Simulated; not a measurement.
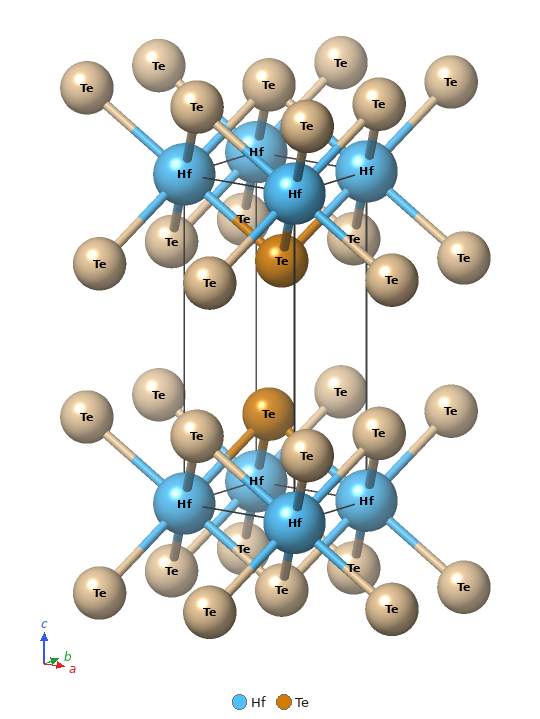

An orthographic ball-and-stick view of the structure, slightly off an axis. Thin lines show the conventional unit cell, with boundary atoms drawn in all their periodic places. Bonded atoms from the next cells complete the picture, in fainter colours. Cell: a = 3.98 Å, b = 3.98 Å, c = 7.20 Å, α = 90.00°, β = 90.00°, γ = 120.00°.

Origin of the cell: a structure listed in the Materials Project. Earlier steps of the study, as a rule a relaxation of our own, may have changed the cell and positions, so they can lie some per cent off the listed ones. It was run through an electronic-structure code as a DFT input.

Q: Give a description of the structure.

A: The formula is HfTe2. It is primitive hexagonal, space group P-3m1 (No. 164). Type of structure: cadmium iodide (CdI₂, 1T) type. The cell has 3 atoms, namely 1 Hf, 2 Te. The neighbours of Hf are six Te in an octahedral arrangement at about 2.9 Å. The Te atoms are each bonded to three Hf in a trigonal pyramidal arrangement at about 2.9 Å. The contacts within bonding distance build HfTe2 layers parallel to (001).

Run with DFT r2SCAN, scalar-relativistic, plane waves, PAW and these settings: 500 eV cutoff, a 12×12×8 grid in reciprocal space, Gaussian smearing of 0.1 eV, no spin polarisation.

Q: Predict the gap.

A: No gap: in this calculation bands cross the Fermi level.

Q: What net charge does each kind of atom have (Bader)?

A: Hf +1.83 e; Te -0.91 e.

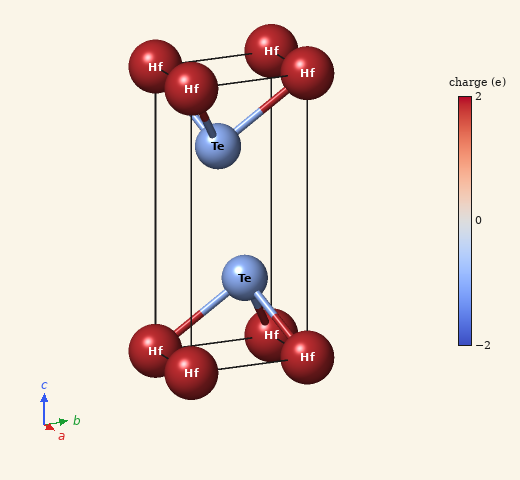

The atoms coloured by those charges. The run's cell of 3 atoms is drawn.

Q: Does this geometry sit at a stationary point of the energy?

A: No. The largest force is 0.19 eV/Å, on Te. The pressure is -0.4 GPa. The stress isn't hydrostatic: its largest component is 1.4 GPa in size.

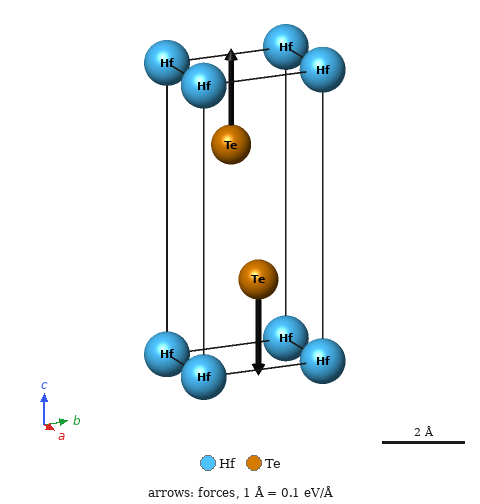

The forces as arrows. The run's cell of 3 atoms is drawn.

Time and hardware: the r2SCAN single point behind this (3 atoms in its input) took 74 s of wall time on one thread of AMD EPYC 9R45 (Zen 5), with a peak memory of 1.1 GiB. Command: `dft run input.yaml --threads 1 --pin off --max-ram 2560MiB --backend cpu --events-out ev --progress --plain --runs-dir out`. The host was shared, so the time is rough. The program was a development build.
